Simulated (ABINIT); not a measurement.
## Geometry relaxation, with input and output: BAs (part 3 of 3)

BAs (F-43m, 2 atoms in the cell); Kohn-Sham DFT of a periodic cell, PBE, PseudoDojo NC SR PBE v0.4.1 standard, no spin polarisation (ABINIT 10.8.3); cutoff 1034.03 eV, 8×8×8 k-mesh, fermi-dirac of 0.05 eV. The structure derives from an entry of the Crystallography Open Database.

Geometry of the input (Å; fractional positions):
```
0.0000  2.3885  2.3885
2.3885  0.0000  2.3885
2.3885  2.3885  0.0000
As 0.7500  0.7500  0.7500
B  0.0000  0.0000  0.0000
```

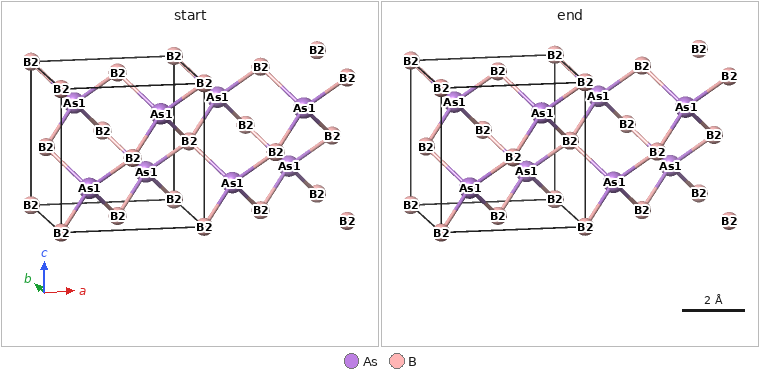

*Before (left) and after (right) the relaxation, at one scale (ball-and-stick view of the cell 4 times as large as that of the calculation, set on its symmetry axes, repeated 2 × 1 × 1, seen at an oblique angle).*

The atoms keep their places relative to the cell (all moves are under 0.005 Å). The drawn cell changes as follows: a = b = c 4.777 → 4.810 Å (+0.7 %); the volume changes by +2.1 %. Among the contacts that change: As1–B2 2.069 → 2.083 Å. The space group stays F-43m (No. 216). After 4 geometry steps the energy has fallen by 2.3 meV per atom. All forces vanish by symmetry, so only the cell relaxes. (Atoms are counted from 1 in the order of the input.)

The PBE cell relaxation behind this (2 atoms in its input) took 2.3 min of wall time on one thread of Arm Neoverse V1. The command was `abinit run.abi > log 2>&1`. The host was shared with other jobs, which can slow a run.
